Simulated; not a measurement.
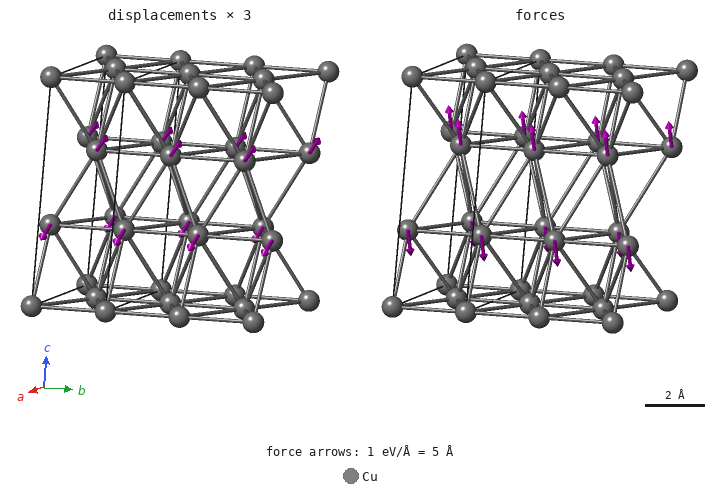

Left: a symmetric starting cell of Cu (made from another compound by putting Cu in place of Zn), with purple arrows for the displacements applied to it (without the part that the change of the cell carries along). Right: the displaced structure with the computed forces. Besides, the cell is strained by +0.5 % along c, −0.8 % along b, −2.0 % roughly along [3 0 1] (volume −2.2 %). The picture is a ball-and-stick view of the conventional cell (2 times the calculation's cell), repeated 1 × 3 × 1 with one cell outlined, seen slightly off an axis. Lengths and directions refer to the drawn axes.

Method: DFT PBEsol, scalar-relativistic, plane waves, PAW. Settings: plane-wave cutoff 420 eV; k-point mesh 18 × 18 × 6; occupations gaussian; smearing width 0.1 eV; no spin polarisation.

How do the forces relate to the distortion?

Atoms are displaced by 0.32 Å relative to the cell. No relaxation follows. The starting cell wasn't computed here and needn't be at equilibrium, so the pressure needn't be due to the change alone. Some distances before and after: Cu–Cu 3.003 → 2.965 to 3.430 Å, Cu–Cu 3.029 → 2.777 Å, Cu–Cu 2.747 → 2.706 to 2.725 Å, Cu–Cu 2.977 → 2.955 Å. The space group stays C2/m (No. 12). The pressure is −22.2 GPa (not all of it need come from the change, since the unchanged cell can be under pressure at this level too). The principal stresses (compression positive) are −21.3 GPa roughly along a, −21.6 GPa along b, −23.5 GPa along [2 0 3]. The largest forces, 0.2 eV/Å, act on 2 Cu atoms of the calculation's cell. The forces have little in common with the displacements (cosine 0.17).

Timing: the PBEsol single point behind this (3 atoms in its input) took 47 s (wall time) on one thread (processor not recorded). The command was `dft run input.yaml --threads 1 --pin off --max-ram 1331MiB --backend cpu --events-out ev --progress --plain --runs-dir out`. The program was a development build.
